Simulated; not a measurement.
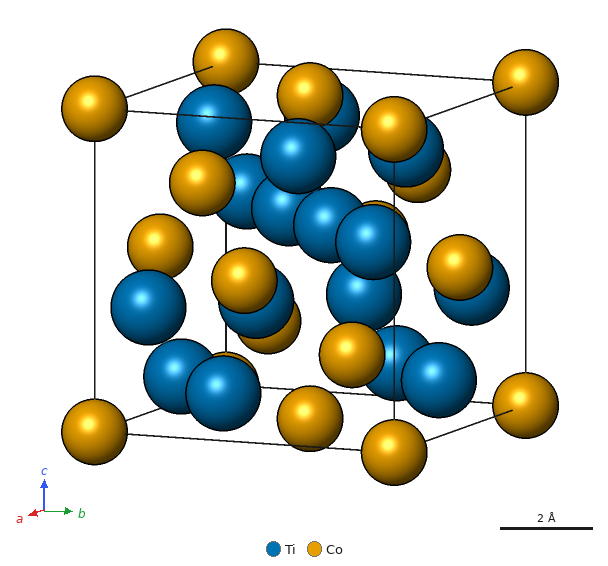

An orthographic spheres-only view of the structure, slightly off an axis. The conventional unit cell is outlined; an atom on or near a face, edge or corner is repeated at each equivalent position.

Ti$_{2}$Co, space group Fd-3m (No. 227), a = 7.12 Å, b = 7.12 Å, c = 7.12 Å, α = 90.00°, β = 90.00°, γ = 90.00°.

Run with an electronic-structure code, DFT PBE, spin-orbit coupling, plane waves, PAW and these settings: a 420 eV plane-wave basis, k-points about 0.19 Å⁻¹ apart, Gaussian smearing of 0.05 eV, spinor wavefunctions. The state is ferromagnetic, in a cell of 6 atoms.

Question: Classify it as metallic or gapped, with the value.

Answer: A metal: bands cross the Fermi level.

Question: What is the computed pressure?

Answer: The computed pressure is 0.0 GPa, close to zero.

It goes back to a structure as deposited in the Crystallography Open Database. Earlier steps of the study, as a rule a relaxation of our own, may have changed the cell and positions, so they can lie some per cent off the listed ones. A calculation with the program used it as input.

The run behind this (6 atoms in its input, 3 SCF iterations) took 6.3 min of wall time on 4 threads of Arm Neoverse V2, with a peak memory of 2.9 GiB. Launch command: `dft run input.yaml --threads 4 --pin off --max-ram 7168MiB --backend cpu --events-out ev --progress --plain --runs-dir out`. The host was shared, and the program was a development build.
